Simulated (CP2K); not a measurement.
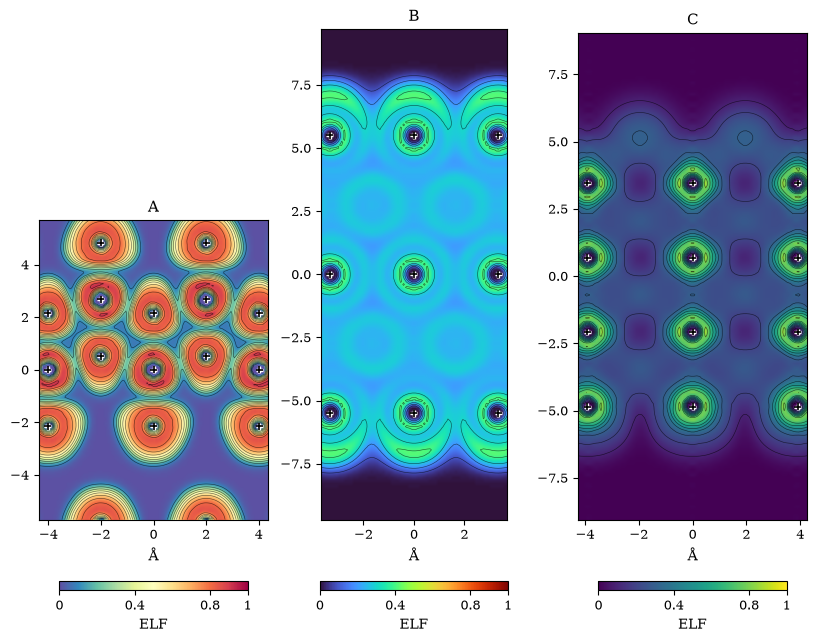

The ELF of 3 systems, each on a plane through atoms (crosses mark nuclei in the plane).

Method: CP2K 2026.2, Kohn-Sham DFT of a periodic cell, PBE, GTH-PBE with UZH-TZVP basis.

System 1: Pt (slab), the (100) plane of the calculation cell, a cut from vacuum to vacuum. Not relaxed (largest force component 1.1 eV/Å).

```
CELL_PARAMETERS angstrom
2.76889 0.00000 0.00000
0.00000 3.91580 0.00000
0.00000 0.00000 24.69111
ATOMIC_POSITIONS crystal
Pt 0.50000 0.50000 0.30375
Pt 0.00000 0.00000 0.35982
Pt 0.50000 0.50000 0.41589
Pt 0.00000 0.00000 0.47196
Pt 0.50000 0.50000 0.52804
Pt 0.00000 0.00000 0.58411
Pt 0.50000 0.50000 0.64018
Pt 0.00000 0.00000 0.69625
```

System 2: ZrO2, the (100) plane of the conventional cell. Space group I4₁/amd; a structure from a database of computed crystals, not necessarily the ambient phase; computed pressure about 4 GPa in this cell.

```
Zr O
1.0
    -1.33171    2.50748   -2.83918
    -1.33171    2.50748    2.83918
     9.44268    5.01497    0.00000
Zr O
4 8
Cartesian
  0.0000 0.0000 0.0000
  3.3896 5.0150 0.0000
  6.4162 5.0150 -1.4196
  1.6948 2.5075 1.4196
  1.4859 4.0039 0.0000
  7.5389 4.0039 0.0000
  1.9037 1.0111 0.0000
  5.2934 6.0260 0.0000
  8.3199 6.0260 -1.4196
  3.5986 3.5186 1.4196
  4.5124 4.0039 -1.4196
  -0.2089 1.4964 1.4196
```

System 3: In (slab), the (010) plane of the calculation cell, a cut from vacuum to vacuum. 

```xyz
5
Lattice="3.3355 0.0000 0.0000 -1.6677 2.8886 0.0000 0.0000 0.0000 26.0183" Properties=species:S:1:pos:R:3 pbc="T T T"
In    1.6678    0.9629    7.5000
In    0.0000    1.9258   10.2546
In    1.6678    0.9629   13.0091
In    0.0000    1.9258   15.7637
In    1.6678    0.9629   18.5183
```

**Match each panel to its system.**

Panel A is system 2, ZrO2: the plane holds Zr and O. Zr–O (2.07 Å): the ELF peaks at about 0.85 in the valence shell of O, 0.5 Å from its nucleus, and drops to about 0.20 between the two atoms (no shared electron pair shows on this line). Panel B is system 3, In: the plane holds In. In–In (3.34 Å): the ELF is about 0.30 at the midpoint (no localised pair shows between them). Panel C is system 1, Pt: the plane holds Pt. Pt–Pt (2.77 Å): the ELF is about 0.30 at the midpoint: no localised pair shows between them.

Run times: 3 timed runs behind this needed 95 s to 5.1 min of wall time each, on 1 to 2 threads or MPI ranks of Arm Neoverse V1 or Arm Neoverse V2. For example: PBE single point, 5.1 min on one thread. Launch command of the longest: `OMP_NUM_THREADS=1 cp2k.psmp -i zro2_scf.inp -o zro2_scf.out`. The hosts were shared, so the times are rough.
